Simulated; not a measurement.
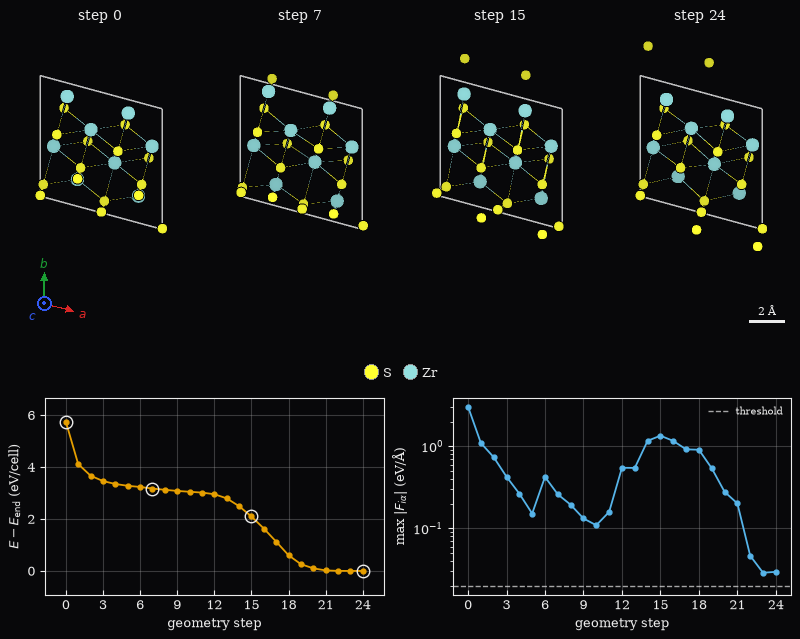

Frames of a relaxation of a slab of composition ZrS₂ (cut from the P-3m1 phase), marked on the history of the run. A ball-and-stick model of the 2 × 1 repeat of the cell, outlined in the plane, without the vacuum, seen along the c axis.

Case: (1 0 1) slab, atoms relaxed. The slab is the (1 0 1) face of ZrS2.

These are results of DFT PBEsol, scalar-relativistic, plane waves, PAW, not measurements.

Input
```yaml
crystal:
  lattice:
    - [3.627386374, 0.0, 0.0]
    - [-1.813693187, 6.6672420404, 0.0]
    - [0.0, 0.0, 25.6377636681]
  atoms:
    - { symbol: S, position: [0.4408844472, 0.8817688945, 0.2925372157] }
    - { symbol: Zr, position: [0.6110008895, 0.2220017791, 0.3378843768] }
    - { symbol: S, position: [0.7811173318, 0.5622346637, 0.3832315379] }
    - { symbol: S, position: [0.0518853368, 0.1037706735, 0.4006142978] }
    - { symbol: Zr, position: [0.2220017791, 0.4440035581, 0.4459614589] }
    - { symbol: S, position: [0.3921182214, 0.7842364427, 0.4913086201] }
    - { symbol: S, position: [0.6628862263, 0.3257724526, 0.5086913799] }
    - { symbol: Zr, position: [0.8330026686, 0.6660053372, 0.5540385411] }
    - { symbol: S, position: [0.0031191109, 0.0062382218, 0.5993857022] }
    - { symbol: S, position: [0.2738871158, 0.5477742317, 0.6167684621] }
    - { symbol: Zr, position: [0.4440035581, 0.8880071163, 0.6621156232] }
    - { symbol: S, position: [0.6141200004, 0.2282400009, 0.7074627843] }
basis:
  ecutwfc: 420
kpoints:
  mp_grid: { grid: [8, 4, 1] }
hamiltonian:
  xc: pbesol
scf:
  occupations: { method: gaussian, width: 0.05 }
output:
  forces: true
  eigenvalues: true
  write_density: true
  write_potential: true
  elf: true
  volumetric_format: npy
relax:
  adjacent_minimum: "off"
  f_tol: 0.02
  max_steps: 60
efield:
  axis: 3
  dipole_correction: true
  ramp_width: 0.04
```

Command:
```bash
dft run input.yaml --threads 1 --pin off --max-ram 2560MiB --backend cpu --events-out ev --progress --plain --runs-dir out
```

**What happens along the run?**

The run was cut off at its time limit before the relaxation converged, so the last structure is only a point on the way. Over 24 geometry steps the energy falls by 5.749 eV per cell of the calculation. The largest force component goes from 3 to 0.03 eV/Å. The largest moves relative to the layer's centre, 3.16 Å, are those of S1 and S12. S12 goes at 81° to the normal (+c side). By element the largest moves are S 3.16 Å, Zr 0.18 Å. The cell stays as it was. Near-neighbour distances that change, for instance: S1–Zr2 4.433 → 2.427 Å, S1–Zr2 (another image) 2.549 → 2.429 Å, S10–Zr11 2.549 → 2.445 Å, S9–Zr11 2.549 → 2.616 Å. New near contacts form: S1–Zr2 (4.43 → 2.43 Å), Zr11–S12 (4.43 → 2.43 Å). Among the angles between lasting bonds that change: S10–Zr11–S12 180.0° → 107.0°, S9–Zr11–S12 90.7° → 160.8°, S9–Zr11–S12 90.7° → 84.7°. From step 0 to 7: S atoms move most (1.23 Å), energy −2.576 eV per cell of the calculation. From step 7 to 15: S12 moves most (1.30 Å), energy −1.077 eV per cell of the calculation. From step 15 to 24: S1 moves most (1.23 Å), energy −2.097 eV per cell of the calculation.

Run time: a run of the PBEsol relaxation behind this (12 atoms in its input) was stopped at its time limit after 38 min of wall time on one thread of Arm Neoverse V1, with a peak memory of 1 GiB. The host was shared, and the program was a development build.
